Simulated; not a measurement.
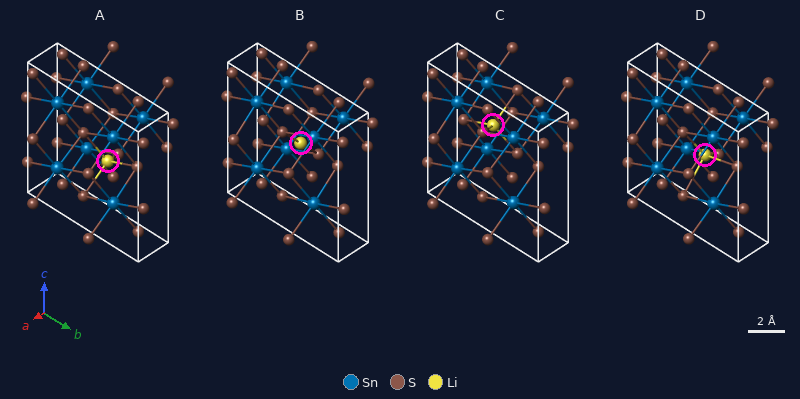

4 geometries from a converged minimum-energy path of a defect cell of composition LiSn4S8 (13 atoms in the cell), shuffled. Style: ball-and-stick. Shown: the simulation cell (origin moved), slightly off an axis. The moving atom is ringed, with any periodic copies. Bonds to atoms that aren't drawn are left out.

The calculation used DFT PBE, scalar-relativistic, plane waves, PAW. Set-up: plane-wave cutoff 420 eV; k-point mesh 2 × 2 × 2; Gaussian smearing 0.02 eV; 5 movable images; climbing image.

Q: Which frame is the top of the path?

A: B. In order along the path, whose images run from 0 to 6: C (image 0, 0.000 eV), B (image 3, +0.226 eV), D (image 5, +0.062 eV), A (image 6, 0.000 eV). The Li atom travels furthest, 2.32 Å from end to end, along [1 1 −1], on a straight line. At the highest image its nearest neighbour (S) is 2.26 Å away, against 2.39 Å at the start, and the surrounding atoms stand up to 0.08 Å off the mean of their end positions.

Limits of the set-up: the cell has an odd number of electrons but was run without spin polarisation; the k-point mesh may be coarse for a cell with partly filled bands; the periodic images lie only 6.8 Å apart, so the values are limited by the cell's size.

Timing: the PBE path search behind this (13 atoms in its input) took 70 s of wall time on 4 threads of Intel Xeon Platinum 8488C (Sapphire Rapids), with a peak memory of 1.7 GiB. Command: `dft run input.yaml --threads 4 --pin off --max-ram 10240MiB --backend cpu --events-out ev --progress --plain --runs-dir out`. The host was shared, so the time is rough. The program was a development build.
